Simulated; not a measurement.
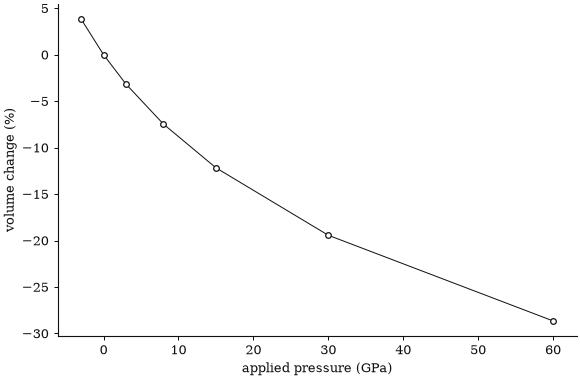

The picture above shows the volume change against applied pressure for YAu, space group Pm-3m (No. 221).

Starting cell:
```
Y Au
1.0
     3.60450    0.00000    0.00000
     0.00000    3.60450    0.00000
     0.00000    0.00000    3.60450
Y Au
1 1
Direct
  0.50000 0.50000 0.50000
  0.00000 0.00000 0.00000
```

Method: volume, enthalpy and cell of a crystal along a series of hydrostatic pressures at zero temperature, keeping its symmetry; changes are against the given cell; the k mesh follows the cell and the gap; plane waves with PAW datasets, Γ-centred k mesh; energies extrapolated to zero smearing. Level: PBE, no spin polarisation.

- wave cutoff: 420 eV
- occupations: Gaussian
- k mesh at zero pressure: 12×12×12
- smearing width at zero pressure: 0.1 eV

From this curve and the settings, what does the calculation give for the change of a and enthalpy change at the same points?

The change of a falls from 1.26 % at applied pressure −3 GPa to −10.64 % at 60 GPa. The enthalpy change rises from −0.45 eV/atom at applied pressure −3 GPa to 7.20 eV/atom at 60 GPa.

```
applied pressure (GPa)  change of a (%)  enthalpy change (eV/atom)
                    -3             1.26                      -0.45
                     0             0.00                       0.00
                     3            -1.07                       0.43
                     8            -2.56                       1.12
                    15            -4.23                       2.04
                    30            -6.95                       3.88
                    60           -10.64                       7.20
```

Caveats: far from the equilibrium volume.

Timing: 7 timed runs behind this (inputs of 2 atoms) needed 13 to 49 s of wall time each (median 14 s), on one thread of Intel Xeon at 2.5 GHz (Skylake/Cascade Lake), where recorded. Among them: PBE cell relaxation, 49 s. Launch command of the longest: `dft run input.yaml --threads 1 --pin off --max-ram 2560MiB --backend cpu --events-out ev --progress --plain --runs-dir out`. Some hosts were shared, so the times are rough. The program was a development build.
